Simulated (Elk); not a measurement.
**Energy of Rh along an even scaling of the cell**

System: Rh (Fm-3m, 1 atom in the cell).
Method: Kohn-Sham DFT of a periodic cell, LDA, APW+lo converged, no spin polarisation (Elk 11.2.3 (patched build)).

The 7 runs differ only in the geometry, by an even scaling of the cell at fixed fractional positions. The structure derives from an entry of the Crystallography Open Database.

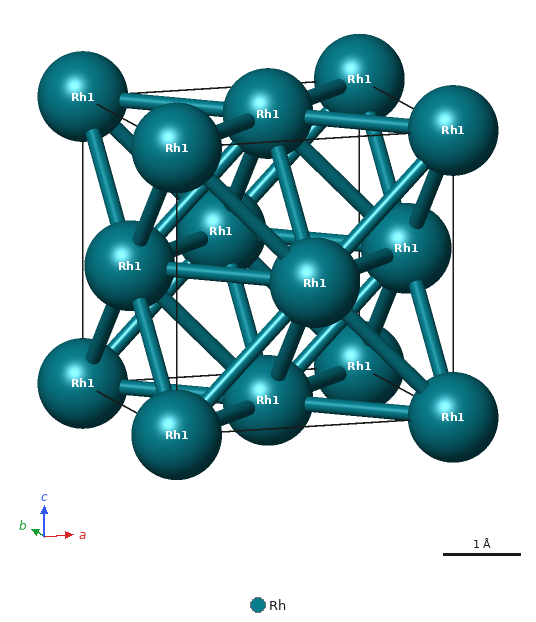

Figure 1. The structure of run 4 (ball-and-stick view of the cell 4 times as large as that of the calculation, set on its symmetry axes, seen slightly off an axis; atoms are numbered from 1 in the order of the input). An atom can appear more than once, as a periodic image.

**Input of run 4**
```
tasks
  0

xctype
  3

rgkmax
  10.0

gmaxvr
  20.0

lmaxapw
  10

lmaxo
  8

nrmtscf
  1.5

nxlo
  2

lorbcnd
  .true.

nempty
  8

epspot
  1e-06

epsengy
  1e-05

maxscl
  120

stype
  3

swidth
  0.001837466

tforce
  .true.

sppath
  './'

avec
  0.00000000000 3.58641672562 3.58641672562
  3.58641672562 0.00000000000 3.58641672562
  3.58641672562 3.58641672562 0.00000000000

atoms
  1
  'Rh.in'
  1
  0.0000000000 0.0000000000 0.0000000000   0.000 0.000 0.000

ngridk
  12 12 12
```

Command:
```bash
OMP_NUM_THREADS=2 elk
```

Run 6 has the same physical settings and fractional positions; its lattice vectors (Å) are:
```
   0.000000    1.922825    1.922825
   1.922825    0.000000    1.922825
   1.922825    1.922825    0.000000
```

**Results, with one run withheld**

| run | volume per atom (Å³) | free energy per atom, from the lowest run given (meV) |
| --- | --- | --- |
| 1 | 12.851 | 10.05 |
| 2 | 13.125 | 0.00 |
| 3 | 13.398 | 1.76 |
| 4 | 13.671 | 13.87 |
| 5 | 13.945 | 35.11 |
| 6 | 14.218 | ? |
| 7 | 14.492 | 100.83 |

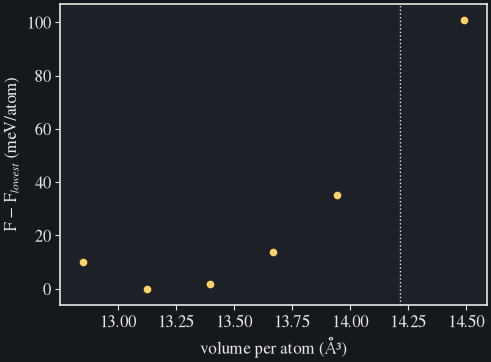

Figure 2. Free energy per atom of the runs given; the dotted line marks run 6.

Estimate the energy of run 6 from the others.

A cubic polynomial in V^(−2/3) (the Birch–Murnaghan form), fitted to the 6 runs given, misses them by at most 0.03 meV per atom. With x = V^(−2/3) − 0.17583 Å⁻², it reads F = 7.9179 − 5571 x + 8.9848e+05 x² + 2.8393e+06 x³ (meV per atom). At run 6 it gives 64.37 meV per atom, and the run itself gives 64.41. The fit has its minimum at 13.217 Å³ per atom, where V d²F/dV² gives 319 GPa: the bulk modulus at this level, since symmetry fixes the shape and the positions.

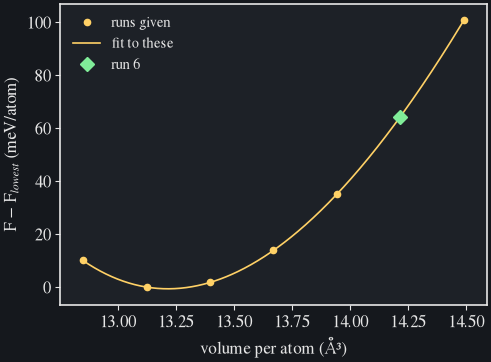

Figure 3. The fit and the withheld run.

**End of the output (run 6)**
```
[...]
 electron-nuclear            :     -10343.923250620
 Hartree                     :      1354.9318637259
 Madelung                    :     -5801.6994848828
 xc potential                :     -178.06755939268
 exchange                    :     -130.06495632788
 correlation                 :     -4.2481050516889
 electron entropic           :    -0.32412777438662E-03
 total energy                :     -4780.7056729575



Charges :
 core                        :    28.00000000
 valence                     :    17.00000000
 interstitial                :    1.619059876
 muffin-tins (core leakage)
  species : 1 (Rh)
   atom 1                    :    43.38094012     ( -0.1025608039E-05)
 total in muffin-tins        :    43.38094012
 total calculated charge     :    45.00020806
 total charge                :    45.00000000
 error                       :   0.2080611691E-03

┌──────────────────────────────┐
│ Self-consistent loop stopped │
└──────────────────────────────┘

Wrote STATE.OUT

Forces :
 species :    1 (Rh)
  atom :    1
   Hellmann-Feynman          :     0.00000000   -0.00000000    0.00000000
   IBS                       :    -0.00000000    0.00000000   -0.00000000
   total force               :     0.00000000    0.00000000    0.00000000
   total magnitude           :     0.00000000
```

Time and hardware: 7 timed runs behind this (LDA equation of state) took 18 to 21 s of wall time each (median 19 s), on 2 threads of Arm Neoverse V1. The hosts were shared with other jobs.
